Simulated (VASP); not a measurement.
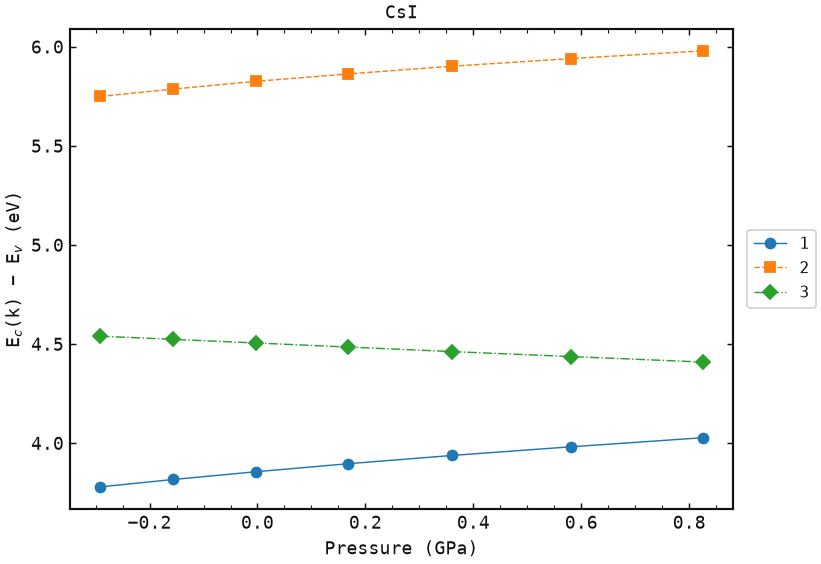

Lowest conduction level at each named k point, counted from the valence-band top at Γ. The curves are numbered.

System: rocksalt CsI, space group Fm-3m (No. 225), 2 atoms in the primitive cell. The cell is scaled uniformly. VASP; PBE, VASP PAW PBE potentials, release 64 (Cs_sv, I), no spin polarisation, no spin-orbit coupling, 6×6×6 k mesh, 520 eV cutoff, Fermi-Dirac smearing of 0.05 eV.

Which curve belongs to which k point: L, X and Γ?

1 is Γ; 2 is L; 3 is X. Γ rises by 0.25 eV, X falls by 0.13 eV and L rises by 0.23 eV.

Which of these conduction levels is lowest, and does that change?

The lowest is the one at Γ, over the whole range, so among these points the gap stays direct.

Spin-orbit coupling is left out, which matters for Cs and I. LDA, GGA and most meta-GGA functionals understate gaps. The usual form of CsI is CsCl-type.

Wall time of the runs with 2 atoms in the input: PBE single point, 36 s; PBE equation of state (6 runs), 32 to 48 s each. They ran on one MPI rank of Intel Xeon Platinum 8488C (Sapphire Rapids). This isn't a like-for-like benchmark. The hosts were shared, so the times are rough.
